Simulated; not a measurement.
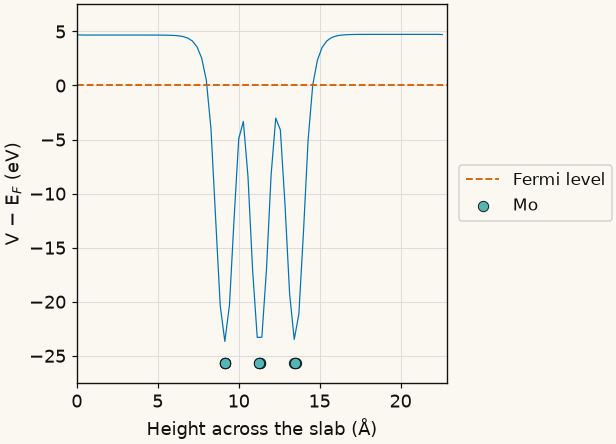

Plane-averaged electrostatic potential energy of an electron across the slab; circles at the bottom mark the heights of the atoms.

System: a (110) slab cut from Mo (Im-3m), 12 atoms in the cell, the slab at its places in the relaxed adsorbed structure; a = 5.42 Å, b = 5.42 Å, c = 22.86 Å, α = 90.00°, β = 90.00°, γ = 109.47°.

Computed with an electronic-structure code: DFT PBE+D3(BJ), scalar-relativistic, plane waves, PAW, no spin polarisation, 4×4×1 k mesh, Gaussian smearing of 0.1 eV.

Q: Read off the work function of each face.

A: The work function is 4.73 eV at the right face and 4.66 eV at the left.

Q: Do the two faces differ, and what does that say about the slab's dipole?

A: The vacuum levels differ by 0.07 eV, so the slab carries a dipole along its normal.

Q: How thick are slab and vacuum?

A: The outermost atoms are 4.4 Å apart, which leaves 18.5 Å of vacuum in a cell 22.9 Å high.

The atoms aren't at rest in this cell (largest force 0.7 eV/Å), so the relaxed material can differ.

Cost: the PBE+D3(BJ) single point behind this (12 atoms in its input) needed 18 s on 4 threads of Intel Xeon Platinum 8488C (Sapphire Rapids), with a peak memory of 1.7 GiB. The host was shared with other jobs. The program was a development build.
